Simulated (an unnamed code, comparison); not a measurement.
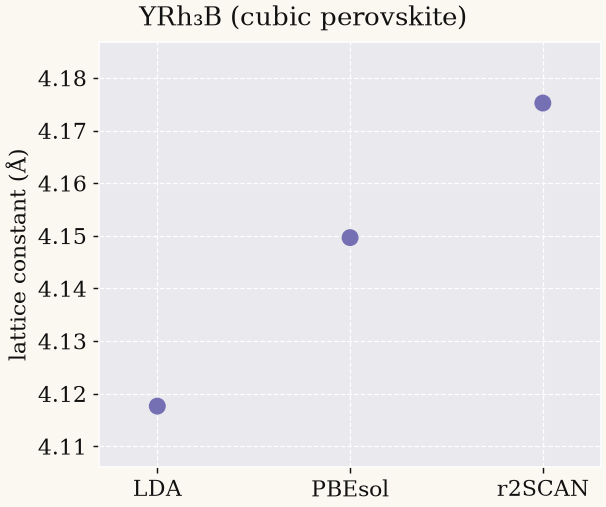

The plot gives the lattice constant a (Pm-3m, standard setting) of YRh₃B (cubic perovskite), space group Pm-3m (No. 221) by several levels of theory; the measured value is left out.

Method: density functional and related methods for the ideal system with static nuclei, beside a published experiment (unnamed code).

The measurement: powder XRD; nonmagnetic reference compound.

Settings: LDA: 420 eV, k mesh 8×8×8, own relaxed cell; PBEsol: 420 eV, k mesh 8×8×8, own relaxed cell; r2SCAN: 500 eV, k mesh 8×8×8, own relaxed cell.

Question: Where does the measured value lie?

Answer: The measured value is 4.1647 ± 0.0002 Å. Nearest: r2SCAN. From nearest to farthest: r2SCAN 4.175 (+0.3 %); PBEsol 4.150 (−0.4 %); LDA 4.118 (−1.1 %) (values in Å). The measurement lies within the span of the levels.

Keep in mind: about the measurement and the calculation: same cubic lattice constant; measured at 300 K, computed with static nuclei.

Notes kept with the whole set of runs made for this paper; some concern runs or levels that aren't shown here:
- Plain PBE (with or without D3, U or spin-orbit coupling) is not among the levels shown.

Cost: 6 of the runs behind this (unnamed code; inputs of 5 atoms) took 2.1 to 55 s of wall time each (median 12 s), on 2 threads of Intel Xeon Platinum 8488C (Sapphire Rapids) or Intel Xeon at 2.5 GHz (Skylake/Cascade Lake). For example: r2SCAN single point, 2.1 s; PBEsol cell relaxation, 55 s. This isn't a like-for-like benchmark. The hosts were shared with other jobs. The unnamed code was a development build.
